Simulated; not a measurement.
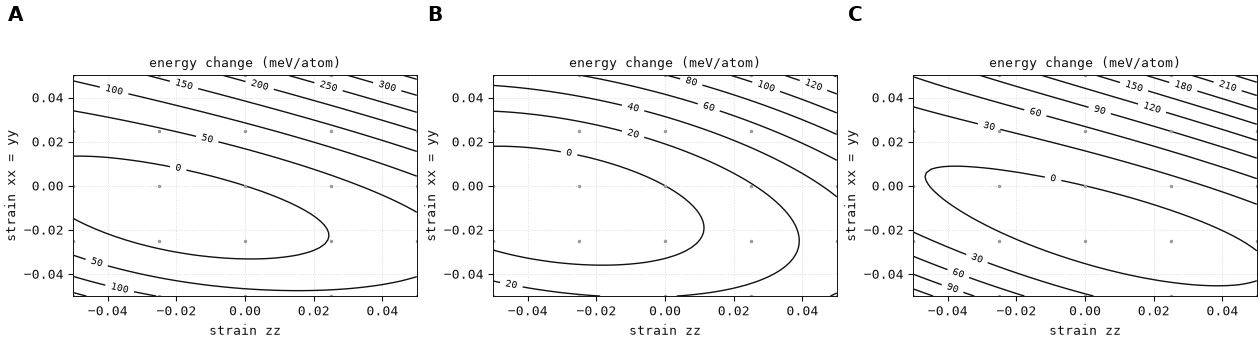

Each panel shows the map of the energy change over strain zz and strain xx = yy for one of these solids: Pt, P6_3/mmc (No. 194), 15.8 Å³/atom; Sc, P6_3/mmc (No. 194), 25.0 Å³/atom; TiRh, P4/mmm (No. 123), 15.0 Å³/atom.

Method: biaxial strain in the xy plane and strain along z of a crystal, fractional coordinates fixed, by plane-wave density functional theory with PAW datasets, free energies less that of the undisturbed cell, pressure positive in compression. Level: PBEsol, no spin polarisation.

Match the panels to the solids.

Answer. A is Pt (energy change from −17 meV/atom to 362 meV/atom); B is Sc (energy change from −11 meV/atom to 142 meV/atom); C is TiRh (energy change from −11 meV/atom to 256 meV/atom).

For Pt, limits of the calculation: reference crystal is not relaxed.

For Sc, limits of the calculation: reference crystal is not relaxed.

For TiRh, limits of the calculation: reference crystal is not relaxed.

Run times: 75 of the runs behind this (PBEsol single point; inputs of 2 atoms) took 4.6 to 14 s of wall time each (median 6.4 s), on one thread of various Arm Neoverse and Intel Xeon processors. The hosts were shared, and the program was a development build.
